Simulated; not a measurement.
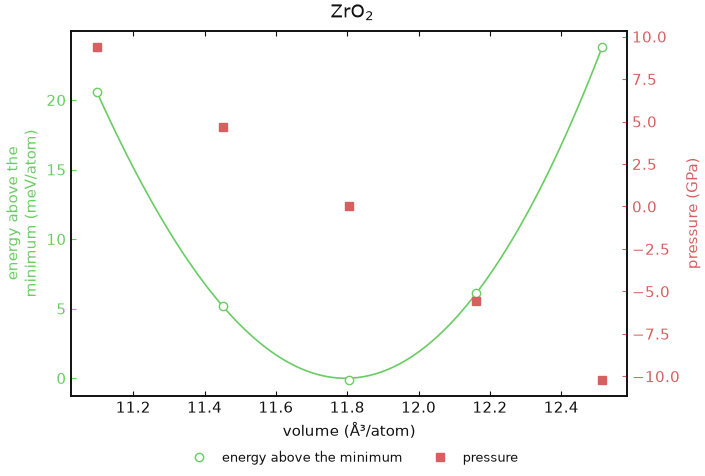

Plotted: energy above the minimum and pressure against volume for ZrO₂, space group P2_1/c (No. 14).

Cell as given: a = 5.154 Å, b = 5.226 Å, c = 5.332 Å, α = 90.00°, β = 99.41°, γ = 90.00°; 12 atoms.

Computed with an electronic-structure code: third-order Birch-Murnaghan fit to density functional energies at scaled volumes of the given relaxed cell, shape and atoms relaxed at each volume (as far as symmetry leaves them free); energies count from the fitted minimum; plane waves with PAW datasets, Γ-centred k mesh. Level: r2SCAN, no spin polarisation.

- wave cutoff: 500 eV
- k mesh: 6×6×6
- occupations: Gaussian
- smearing width: 0.02 eV

**What equilibrium volume and bulk modulus follow from the curve?**

A third-order Birch–Murnaghan fit gives V0 = 11.80 Å³/atom, B0 = 169 GPa.

**How does the pressure vary with volume?**

It falls from 9.38 GPa at volume 11.097 Å³/atom to −10.19 GPa at 12.514 Å³/atom, and changes sign near 11.81 Å³/atom.

Caveats: pressure derivative unusual.

Wall time of the runs with 12 atoms in the input, where recorded: r2SCAN fixed-volume relaxation (2 runs), 4.7 to 5.5 min each on 4 threads of Intel Xeon at 2.5 GHz (Skylake/Cascade Lake); r2SCAN cell relaxation, 5.3 min on 2 threads of Arm Neoverse V2. This isn't a like-for-like benchmark. The hosts were shared, and the program was a development build.
